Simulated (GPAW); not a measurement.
# Bi (Im-3m) in GPAW: a series of runs

Aim: see how the results for Bi move with the level of theory and the settings. Levels: optPBE-vdW, BP86+D3, LDA, PBEsol+D4. Tasks: band structure, equation of state.

All numbers are computed with GPAW 26.7.0; they aren't measurements. Logs are shortened: lines on timing, memory, paths and dates and some standing lists are left out, and cuts for length are marked. The log counts tension as positive stress, the text compression.

## (1) Starting point

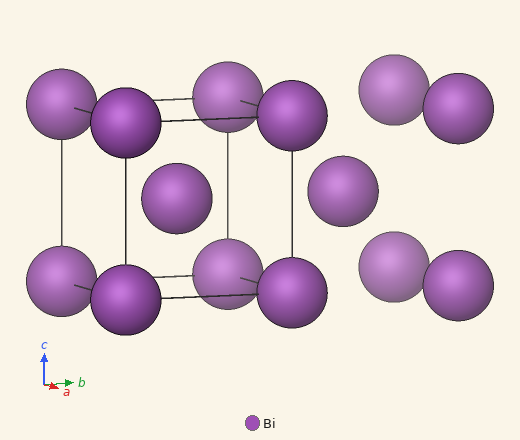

The structure, seen slightly off an axis (bismuth purple).

This isn't the form of Bi at room conditions, which is rhombohedral.

## (2) Band structure, optPBE-vdW, spin-orbit coupling, no magnetisation

Input file run.py:

```python
import numpy as np
from ase import Atoms
from ase.dft.bandgap import bandgap
from ase.io import write
from gpaw import GPAW, PW
from gpaw.spinorbit import soc_eigenstates

atoms = Atoms(['Bi'],
              cell=[[-1.9814305318, 1.9814305318, 1.9814305318],
                    [1.9814305318, -1.9814305318, 1.9814305318],
                    [1.9814305318, 1.9814305318, -1.9814305318]],
              scaled_positions=[[0.0, 0.0, 0.0]],
              pbc=True)

calc = GPAW(mode=PW(600),
            xc={'name': 'optPBE-vdW', 'backend': 'libvdwxc'},
            kpts={'size': (9, 9, 9), 'gamma': True},
            occupations={'name': 'fermi-dirac', 'width': 0.05},
            nbands=15,
            convergence={'density': 1e-05, 'energy': 1e-05},
            maxiter=150,
            txt='gpaw.txt')
atoms.calc = calc
energy = atoms.get_potential_energy()
forces = atoms.get_forces()
calc.write('gs.gpw')
write('result.traj', atoms)
print(f'Energy: {energy:.6f} eV')
print('Forces (eV/A):')
print(forces.round(4))
print('Fermi level:', round(calc.get_fermi_level(), 4), 'eV')
print(f'Gap: {bandgap(calc)[0]:.4f} eV, direct: {bandgap(calc, direct=True)[0]:.4f} eV')

path = atoms.cell.bandpath('GHNGPH,PN', npoints=60, eps=1e-4)
bs_calc = calc.fixed_density(kpts=path, symmetry='off', nbands=25,
                             convergence={'bands': 'CBM+6.0', 'eigenstates': 1e-6}, txt='bands.txt')
bs = bs_calc.band_structure()
bs.write('bs.json')
print(f'Gap on the path: {bandgap(bs_calc)[0]:.4f} eV')

soc = soc_eigenstates(bs_calc, theta=90, phi=45)
np.savetxt('soc_bands.dat', soc.eigenvalues(), fmt='%.4f')
mesh = soc_eigenstates('gs.gpw', theta=90, phi=45)
np.savetxt('soc_mesh.dat', mesh.eigenvalues(), fmt='%.4f')
print('Fermi level with spin-orbit coupling:', round(mesh.fermi_level, 4), 'eV')
```

Potentials or basis: GPAW PAW data sets (gpaw-data 1.2.1), pw.

Launch:

```console
> OMP_NUM_THREADS=1 python run.py
```

gpaw.txt:

```text
__  _  _
 | _ |_)|_||  |
 |__||  | ||/\| - 26.7.0

Input parameters:
  mode=PW(ecut=600.0),
  convergence={'density': 1e-05, 'energy': 1e-05},
  kpts=MonkhorstPack(size=(9, 9, 9), gamma=True),
  maxiter=150,
  nbands=15,
  occupations=Occupations(name='fermi-dirac', width=0.05),
  xc=XC(name='optPBE-vdW', backend='libvdwxc')

Diagonalizing LCAO Hamiltonian
Converting LCAO to pw mode

       Bi

Atoms  # Å, Bohr magnetons
|   | symbol |        x |        y |        z |    initial magnetic moments |
|---|--------|----------|----------|----------|-----------------------------|
| 0 |     Bi | 0.000000 | 0.000000 | 0.000000 | ( 0.0000,  0.0000,  0.0000) |

Unit cell  # Å
| periodic |         x |         y |         z |  lengths |     angles |
|----------|-----------|-----------|-----------|----------|------------|
|      yes | -1.981431 |  1.981431 |  1.981431 | 3.431938 | 109.471221 |
|      yes |  1.981431 | -1.981431 |  1.981431 | 3.431938 | 109.471221 |
|      yes |  1.981431 |  1.981431 | -1.981431 | 3.431938 | 109.471221 |

Number of symmetries: 48
Symmetry operations  # r_c * U_cc + t_c -> r_c
|    | kind |            matrix            |
|----|------|------------------------------|
|  0 |  σ   |  1, 1, 1,  0, 0,-1,  0,-1, 0 |
|  1 |  C4  |  1, 1, 1,  0, 0,-1, -1, 0, 0 |
|  2 |  C2  |  1, 1, 1,  0,-1, 0,  0, 0,-1 |
|  3 |  S6  |  1, 1, 1,  0,-1, 0, -1, 0, 0 |
|  4 |  S6  |  1, 1, 1, -1, 0, 0,  0, 0,-1 |
|  5 |  C4  |  1, 1, 1, -1, 0, 0,  0,-1, 0 |
|  6 |  E   |  1, 0, 0,  0, 1, 0,  0, 0, 1 |
|  7 |  σ   |  1, 0, 0,  0, 1, 0, -1,-1,-1 |
|  8 |  σ   |  1, 0, 0,  0, 0, 1,  0, 1, 0 |
|  9 |  C3  |  1, 0, 0,  0, 0, 1, -1,-1,-1 |
| 10 |  C3  |  1, 0, 0, -1,-1,-1,  0, 1, 0 |
| 11 |  σ   |  1, 0, 0, -1,-1,-1,  0, 0, 1 |
| 12 |  σ   |  0, 1, 0,  1, 0, 0,  0, 0, 1 |
| 13 |  C2  |  0, 1, 0,  1, 0, 0, -1,-1,-1 |
| 14 |  C3  |  0, 1, 0,  0, 0, 1,  1, 0, 0 |
| 15 |  S4  |  0, 1, 0,  0, 0, 1, -1,-1,-1 |
| 16 |  S4  |  0, 1, 0, -1,-1,-1,  1, 0, 0 |
| 17 |  C3  |  0, 1, 0, -1,-1,-1,  0, 0, 1 |
| 18 |  C3  |  0, 0, 1,  1, 0, 0,  0, 1, 0 |
| 19 |  S4  |  0, 0, 1,  1, 0, 0, -1,-1,-1 |
| 20 |  σ   |  0, 0, 1,  0, 1, 0,  1, 0, 0 |
| 21 |  C3  |  0, 0, 1,  0, 1, 0, -1,-1,-1 |
| 22 |  C2  |  0, 0, 1, -1,-1,-1,  1, 0, 0 |
| 23 |  S4  |  0, 0, 1, -1,-1,-1,  0, 1, 0 |
| 24 |  C4  |  0, 0,-1,  1, 1, 1,  0,-1, 0 |
| 25 |  σ   |  0, 0,-1,  1, 1, 1, -1, 0, 0 |
| 26 |  S6  |  0, 0,-1,  0,-1, 0,  1, 1, 1 |
| 27 |  C2  |  0, 0,-1,  0,-1, 0, -1, 0, 0 |
| 28 |  C4  |  0, 0,-1, -1, 0, 0,  1, 1, 1 |
| 29 |  S6  |  0, 0,-1, -1, 0, 0,  0,-1, 0 |
| 30 |  S6  |  0,-1, 0,  1, 1, 1,  0, 0,-1 |
| 31 |  C4  |  0,-1, 0,  1, 1, 1, -1, 0, 0 |
| 32 |  C4  |  0,-1, 0,  0, 0,-1,  1, 1, 1 |
| 33 |  S6  |  0,-1, 0,  0, 0,-1, -1, 0, 0 |
| 34 |  σ   |  0,-1, 0, -1, 0, 0,  1, 1, 1 |
| 35 |  C2  |  0,-1, 0, -1, 0, 0,  0, 0,-1 |
| 36 |  C2  | -1, 0, 0,  1, 1, 1,  0, 0,-1 |
| 37 |  S6  | -1, 0, 0,  1, 1, 1,  0,-1, 0 |
| 38 |  S6  | -1, 0, 0,  0, 0,-1,  1, 1, 1 |
| 39 |  C2  | -1, 0, 0,  0, 0,-1,  0,-1, 0 |
| 40 |  C2  | -1, 0, 0,  0,-1, 0,  1, 1, 1 |
| 41 |  i   | -1, 0, 0,  0,-1, 0,  0, 0,-1 |
| 42 |  S4  | -1,-1,-1,  1, 0, 0,  0, 1, 0 |
| 43 |  C3  | -1,-1,-1,  1, 0, 0,  0, 0, 1 |
| 44 |  C3  | -1,-1,-1,  0, 1, 0,  1, 0, 0 |
| 45 |  σ   | -1,-1,-1,  0, 1, 0,  0, 0, 1 |
| 46 |  S4  | -1,-1,-1,  0, 0, 1,  1, 0, 0 |
| 47 |  C2  | -1,-1,-1,  0, 0, 1,  0, 1, 0 |

BZ-sampling:
  Number of BZ points: 729
  Number of IBZ points: 35

  Monkhorst-Pack size: [9, 9, 9]
  Monkhorst-Pack shift: [0, 0, 0]

K-points  # in reciprocal-cell coordinates
|     |                                coordinates |     weight |
|-----|--------------------------------------------|------------|
|   0 | (  0.00000000,   0.00000000,   0.00000000) | 0.00137174 |
|   1 | (  0.11111111,   0.00000000,   0.00000000) | 0.01646091 |
|   2 | (  0.11111111,   0.11111111,  -0.11111111) | 0.00823045 |
|   3 | (  0.22222222,   0.00000000,  -0.11111111) | 0.03292181 |
|   4 | (  0.22222222,   0.00000000,   0.00000000) | 0.01646091 |
|   5 | (  0.22222222,   0.11111111,  -0.11111111) | 0.03292181 |
|   6 | (  0.22222222,   0.22222222,  -0.22222222) | 0.00823045 |
|   7 | (  0.33333333,  -0.11111111,  -0.11111111) | 0.01097394 |
|   8 | (  0.33333333,   0.00000000,  -0.11111111) | 0.06584362 |
|   9 | (  0.33333333,   0.00000000,   0.00000000) | 0.01646091 |
| ... |                                            |            |
|  34 | (  0.44444444,   0.44444444,   0.44444444) | 0.01097394 |

Plane wave coefficients: 1055
Cutoff: 600.0 eV

Spin-components: 1 (collinear spins)
Bands:           15
Projectors:      6
Spin-degeneracy: 2
Datatype:        complex128

Parallelization:
  kpt:    1
  domain: 1
  band:   1

Density:
  Valence electrons: 15.0
  Components: 1
  Grid points: [20 20 20]
  Charge: 0.0  # |e|

Potential:
  Grid points: [20 20 20]

species:
  Bi:
    name:    Bismuth
    Z:       83.0
    valence: 15
    core:    68
    charge:  0.0  # [|e|]
    compensation charges:
      type: gauss
      rc: 0.38  # [Å]
      lmax: 2
    cutoffs:
      filter: 2.23  # [Å]
      core: 2.33  # [Å]
    projectors
    | kind |    occ | energy [eV] | rcut [Å] |
    |------|--------|-------------|----------|
    |   6s |  2.000 |     -14.385 |    1.286 |
    |   6p |  3.000 |      -4.580 |    1.275 |
    |   5d | 10.000 |     -27.119 |    1.349 |
    |    s |        |      12.827 |    1.286 |
    |    p |        |      22.631 |    1.275 |
    |    d |        |       0.093 |    1.349 |

    Using partial waves for Bi as LCAO basis

Reference energy: -584848.382953  # eV

eigensolver:
  PPCG
  Converge bands: occupied
  niter=2

density mixing:
  MSR1-Mixer
  Pratt-step length: 0.05
  Maximum mixing coefficient: 0.75
  Old densities: 10
  SVD Regularization: 0.005
  Good broyden scale: 1.0
  Trust region scale: 1.0
  Backstep threshold: 4.0
  History deletion threshold: 6.0
  Fourier metric: weight=20.0, sigma=0.015

occupation numbers:
  Fermi-Dirac:
    width: 0.0500  # eV

poisson solver:
  ecut: 4800.0  # eV

xc functional:
  name: vdW-optPBE with libvdwxc
  Mode: serial
  Semilocal: GGA_X_OPTPBE_VDW+LDA_C_PW with 2 nearest neighbor stencil
  Corresponding non-local functional: vdW-DF
  Local blocksize: 40 x 40 x 40
  PAW datasets: PBE

convergence criteria:
- Maximum integral of absolute [dens]ity change: 1e-05 electrons / valence electron
- Maximum [total energy] change in last 3 cyles: 1e-05 eV / valence electron
- Maximum integral of absolute [eigenst]ate change: 4e-08 eV^2 / valence electron
maximum number of iterations: 150

SCF iterations
|iter     | |      energy | eigst |  dens |
|---------|-|-------------|-------|-------|
|iter:   1| |  -30.897412 | -0.51 |       |
|iter:   2| |  -30.901627 | -2.81 | -1.85 |
|iter:   3| |  -30.928144 | -2.45 | -1.88 |
|iter:   4| |  -30.929347 | -3.39 | -2.28 |
|iter:   5| |  -30.929405 | -4.33 | -2.70 |
|iter:   6| |  -30.929487c| -4.91 | -3.36 |
|iter:   7| |  -30.929491c| -6.35 | -3.99 |
|iter:   8| |  -30.929491c| -7.92c| -4.50 |
|iter:   9| |  -30.929492c| -7.83c| -5.41c|

Converged in 9 steps
Energy contributions relative to reference atoms: (reference = -584848.382953)

Energy contributions:
  Kinetic:          18.085932
  Coulomb:         -16.128511
  Zero:             -1.831357
  External:          0.000000
  Xc:              -31.053575
  Entropy:          -0.003961
  Spinorbit:         0.000000
  ----------------------------
  Free energy:     -30.931472
  Extrapolated:    -30.929492

dipole moment: (-7.670035, -7.670035, -7.670035)  # |e|*Ang

Fermi level: 7.729
Eigenvalues  # (at kpt = [0.000, 0.000, 0.000])
| band index |      eig [eV] | occ [0-2] |
|------------|---------------|-----------|
|          0 |       -15.798 |     2.000 |
|          1 |       -15.798 |     2.000 |
|          2 |       -15.798 |     2.000 |
|          3 |       -15.671 |     2.000 |
|          4 |       -15.671 |     2.000 |
|          5 |        -5.718 |     2.000 |
|          6 |        12.703 |     0.000 |
|          7 |        12.703 |     0.000 |
|          8 |        12.703 |     0.000 |
|          9 |        17.207 |     0.000 |
|         10 |        18.373 |     0.000 |
|         11 |        18.373 |     0.000 |
|         12 |        18.373 |     0.000 |
|         13 |        19.330 |     0.000 |
|         14 |        19.330 |     0.000 |

No gap
No difference between direct/indirect transitions

Forces  # eV/Ang
|       x |       y |        z |
|---------|---------|----------|
| 0.00000 | 0.00000 | -0.00000 |  # Bi   0

# Writing to gs.gpw (mode='')
```

It took 15 s on 1 thread of AMD EPYC 7R43 (Zen 3), shared host; peak memory 0.23 GiB.

Results:

```yaml
Free_energy: -30.9315 eV
Band_gap_along_the_path: none (metal or under the smearing width)
```

Levels at the corners of the path, in eV from the Fermi level:
| point | band 13 | band 14 | band 15 | band 16 | band 17 | band 18 | band 19 | band 20 |
| --- | --- | --- | --- | --- | --- | --- | --- | --- |
| Γ | 1.82 | 1.82 | 6.69 | 6.69 | 6.69 | 6.69 | 9.61 | 9.61 |
| H | -3.62 | -3.62 | -0.93 | -0.93 | -0.93 | -0.93 | 3.72 | 3.72 |
| N | -5.24 | -5.24 | 1.03 | 1.03 | 3.98 | 3.98 | 6.21 | 6.21 |
| Γ | 1.82 | 1.82 | 6.69 | 6.69 | 6.69 | 6.69 | 9.61 | 9.61 |
| P | -3.73 | -3.72 | -1.63 | -1.63 | -1.63 | -1.63 | 13.14 | 13.14 |
| H | -3.62 | -3.62 | -0.93 | -0.93 | -0.93 | -0.93 | 3.72 | 3.72 |
| P | -3.73 | -3.72 | -1.63 | -1.63 | -1.63 | -1.63 | 13.14 | 13.14 |
| N | -5.24 | -5.24 | 1.03 | 1.03 | 3.98 | 3.98 | 6.21 | 6.21 |

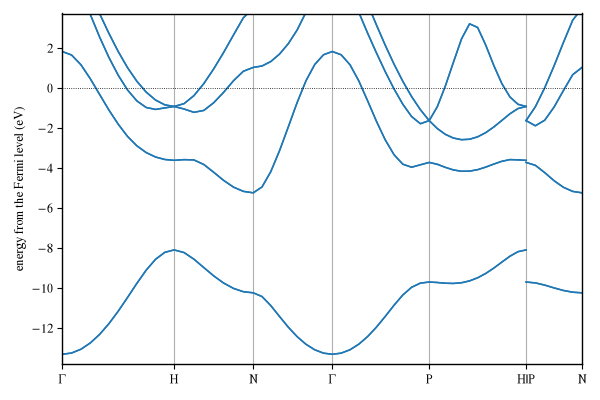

Bands along the path. Deeper bands lie below the picture.

Caveat: spin-orbit coupling was added after a scalar SCF, so levels and gaps hold it while energy, forces, pressure and moments don't; this program's spin-orbit splittings come out too wide for heavy elements; the PAW data sets were made with another functional, which shifts forces and pressure a little.

## (3) Equation of state, BP86+D3

Input file run.py:

```python
import spglib
from ase import Atoms
from ase.calculators.mixing import SumCalculator
from ase.eos import EquationOfState
from ase.io import Trajectory, read
from ase.units import GPa
from dftd3.ase import DFTD3
from gpaw import GPAW, PW, setup_paths

setup_paths.insert(0, '.')

atoms = read('Bi.cif')
cell, positions, numbers = spglib.find_primitive(
    (atoms.cell[:], atoms.get_scaled_positions(), atoms.numbers), symprec=1e-4)
atoms = Atoms(numbers, cell=cell, scaled_positions=positions, pbc=True)

traj = Trajectory('eos.traj', 'w')
volumes, energies = [], []
for x in [0.94, 0.96, 0.98, 1.0, 1.02, 1.04, 1.06]:
    a = atoms.copy()
    a.set_cell(atoms.cell * x**(1 / 3), scale_atoms=True)
    calc = GPAW(mode=PW(600),
                xc='GGA_X_B88+GGA_C_P86',
                kpts={'size': (9, 9, 9), 'gamma': True},
                occupations={'name': 'fermi-dirac', 'width': 0.05},
                nbands=15,
                convergence={'density': 1e-05, 'energy': 1e-05},
                maxiter=150,
                txt=f'eos-{x:.2f}.txt')
    a.calc = SumCalculator([calc, DFTD3(method='bp', damping='d3zero')])
    energies.append(a.get_potential_energy())
    volumes.append(a.get_volume())
    p = -a.get_stress()[:3].mean() / GPa
    calc.write(f'eos-{x:.2f}.gpw')
    traj.write(a)
    print(f'{x:.2f} {volumes[-1]:10.4f} A^3 {energies[-1]:14.6f} eV {p:9.3f} GPa', flush=True)

v0, e0, B = EquationOfState(volumes, energies, eos='birchmurnaghan').fit()
print(f'V0 = {v0:.4f} A^3, E0 = {e0:.6f} eV, B0 = {B / GPa:.2f} GPa')
```

Input file Bi.cif:

```cif
data_Bi
_cell_length_a 3.96286106
_cell_length_b 3.96286106
_cell_length_c 3.96286106
_cell_angle_alpha 90.00000000
_cell_angle_beta 90.00000000
_cell_angle_gamma 90.00000000
_space_group_name_H-M_alt 'Im-3m'
_space_group_name_Hall '-I 4 2 3'
_space_group_IT_number 229
loop_
_space_group_symop_operation_xyz
'x,y,z'
'-x,-y,-z'
'-y,x,z'
'y,-x,-z'
'-x,-y,z'
'x,y,-z'
'y,-x,z'
'-y,x,-z'
'x,-y,-z'
'-x,y,z'
'-y,-x,-z'
'y,x,z'
'-x,y,-z'
'x,-y,z'
'y,x,-z'
'-y,-x,z'
'z,x,y'
'-z,-x,-y'
'z,-y,x'
'-z,y,-x'
'z,-x,-y'
'-z,x,y'
'z,y,-x'
'-z,-y,x'
'-z,x,-y'
'z,-x,y'
'-z,-y,-x'
'z,y,x'
'-z,-x,y'
'z,x,-y'
'-z,y,x'
'z,-y,-x'
'y,z,x'
'-y,-z,-x'
'x,z,-y'
'-x,-z,y'
'-y,z,-x'
'y,-z,x'
'-x,z,y'
'x,-z,-y'
'-y,-z,x'
'y,z,-x'
'-x,-z,-y'
'x,z,y'
'y,-z,-x'
'-y,z,x'
'x,-z,y'
'-x,z,-y'
'x+1/2,y+1/2,z+1/2'
'-x+1/2,-y+1/2,-z+1/2'
'-y+1/2,x+1/2,z+1/2'
'y+1/2,-x+1/2,-z+1/2'
'-x+1/2,-y+1/2,z+1/2'
'x+1/2,y+1/2,-z+1/2'
'y+1/2,-x+1/2,z+1/2'
'-y+1/2,x+1/2,-z+1/2'
'x+1/2,-y+1/2,-z+1/2'
'-x+1/2,y+1/2,z+1/2'
'-y+1/2,-x+1/2,-z+1/2'
'y+1/2,x+1/2,z+1/2'
'-x+1/2,y+1/2,-z+1/2'
'x+1/2,-y+1/2,z+1/2'
'y+1/2,x+1/2,-z+1/2'
'-y+1/2,-x+1/2,z+1/2'
'z+1/2,x+1/2,y+1/2'
'-z+1/2,-x+1/2,-y+1/2'
'z+1/2,-y+1/2,x+1/2'
'-z+1/2,y+1/2,-x+1/2'
'z+1/2,-x+1/2,-y+1/2'
'-z+1/2,x+1/2,y+1/2'
'z+1/2,y+1/2,-x+1/2'
'-z+1/2,-y+1/2,x+1/2'
'-z+1/2,x+1/2,-y+1/2'
'z+1/2,-x+1/2,y+1/2'
'-z+1/2,-y+1/2,-x+1/2'
'z+1/2,y+1/2,x+1/2'
'-z+1/2,-x+1/2,y+1/2'
'z+1/2,x+1/2,-y+1/2'
'-z+1/2,y+1/2,x+1/2'
'z+1/2,-y+1/2,-x+1/2'
'y+1/2,z+1/2,x+1/2'
'-y+1/2,-z+1/2,-x+1/2'
'x+1/2,z+1/2,-y+1/2'
'-x+1/2,-z+1/2,y+1/2'
'-y+1/2,z+1/2,-x+1/2'
'y+1/2,-z+1/2,x+1/2'
'-x+1/2,z+1/2,y+1/2'
'x+1/2,-z+1/2,-y+1/2'
'-y+1/2,-z+1/2,x+1/2'
'y+1/2,z+1/2,-x+1/2'
'-x+1/2,-z+1/2,-y+1/2'
'x+1/2,z+1/2,y+1/2'
'y+1/2,-z+1/2,-x+1/2'
'-y+1/2,z+1/2,x+1/2'
'x+1/2,-z+1/2,y+1/2'
'-x+1/2,z+1/2,-y+1/2'
loop_
_atom_site_label
_atom_site_type_symbol
_atom_site_symmetry_multiplicity
_atom_site_Wyckoff_symbol
_atom_site_fract_x
_atom_site_fract_y
_atom_site_fract_z
_atom_site_occupancy
Bi1 Bi 2 a 0.0000000000 0.0000000000 0.0000000000 1
```

Potentials or basis: PAW data sets generated in the run's folder for this functional, pw.

Launch:

```console
> gpaw-setup -f GGA_X_B88+GGA_C_P86 Bi
> OMP_NUM_THREADS=1 python run.py
```

Wall time 46 s (1 thread of AMD EPYC 7R43 (Zen 3), shared host); peak memory 0.18 GiB.

The run converged. Its results:

```yaml
Equilibrium_volume: 30.25 Å³/atom
Bulk_modulus: 51 GPa
Pressure_derivative_of_the_bulk_modulus: 4.6
```

Energy against volume, from the lowest point:
```tsv
volume (Å³/atom)	energy (meV/atom)
29.250	5.24
29.872	0.48
30.495	0.00
31.117	3.45
31.739	10.37
32.362	20.39
32.984	33.10
```

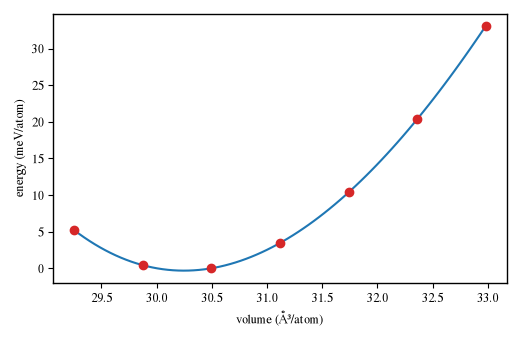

Energy against volume with the fitted curve.

Caveat: spin-orbit coupling is left out, which moves the levels of the heavy elements. Zero-point motion and thermal expansion aren't in these numbers.

(Continued in part 2 of 2.)
